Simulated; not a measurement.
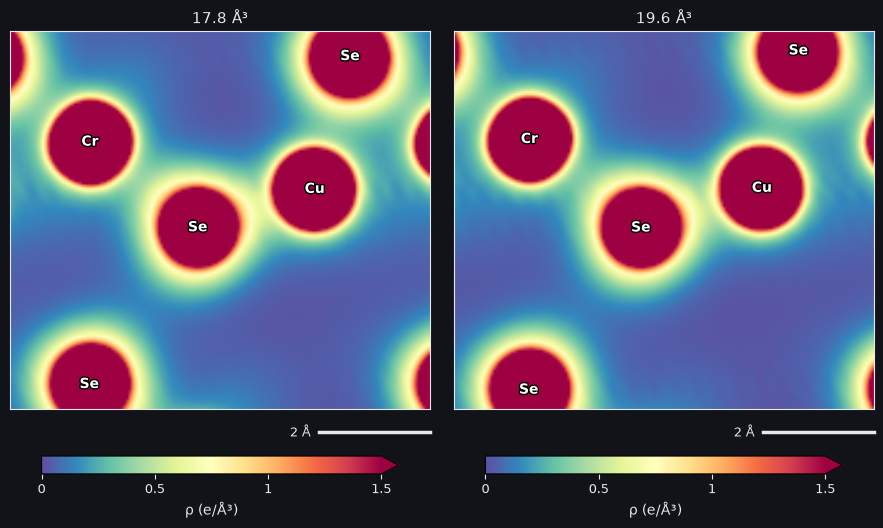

CrCuSe$_{2}$. The valence pseudo-density of cells scaled evenly to different volumes (given per atom above each panel), on the (101̄) plane of each (indices in the axes of the cell below), at one length scale and on one colour scale.

Spin-polarised.

Theory: Kohn-Sham DFT of a periodic cell, PBE, built-in PAW.

The largest cell:

```cif
data_structure
_symmetry_space_group_name_H-M 'P 1'
_symmetry_Int_Tables_number 1
_cell_length_a 3.7244
_cell_length_b 6.8860
_cell_length_c 3.7244
_cell_angle_alpha 105.690
_cell_angle_beta 60.000
_cell_angle_gamma 105.690
_cell_volume 78.58
loop_
_atom_site_label
_atom_site_type_symbol
_atom_site_fract_x
_atom_site_fract_y
_atom_site_fract_z
_atom_site_occupancy
Se1 Se 0.26100 0.78300 0.26100 1
Se2 Se 0.73900 0.21700 0.73900 1
Cu1 Cu 0.85600 0.56800 0.85600 1
Cr1 Cr 0.00000 0.00000 0.00000 1
```

| volume (Å³/atom) | Cu–Se contact in the plane (Å) | ρ at its midpoint (e/Å³) | pressure (GPa) | largest moment (μB) | 
| --- | --- | --- | --- | --- |
| 17.76 | 2.220 | 0.667 | 8.0 | 2.70 | 
| 18.51 | 2.251 | ? | ? | ? | 
| 19.65 | 2.296 | 0.582 | −1.4 | 2.87 | 

**What values belong in the row with question marks?**

Over the known rows ln ρ falls by 1.79 per Å of Cu–Se distance (the line through the two), which gives 0.631 e/Å³ at 2.251 Å; the calculation gives 0.632 e/Å³. For the pressure, a straight line in volume between the neighbouring rows gives 4.3 GPa; the calculation gives 3.7, lower because pressure rises ever faster on compression. For the largest moment, a straight line in volume between the neighbouring rows gives 2.77 μB; the calculation gives 2.77.

Run times: 3 timed runs behind this (PBE single point; inputs of 4 atoms) took 82 s to 1.9 min of wall time each, on one thread of Intel Xeon at 2.3 GHz. Launch command: `dft run input.yaml --threads 1 --pin off --max-ram 3584MiB --backend cpu --events-out ev --progress --plain --runs-dir out`. The hosts were shared, so the times are rough. The program was a development build.
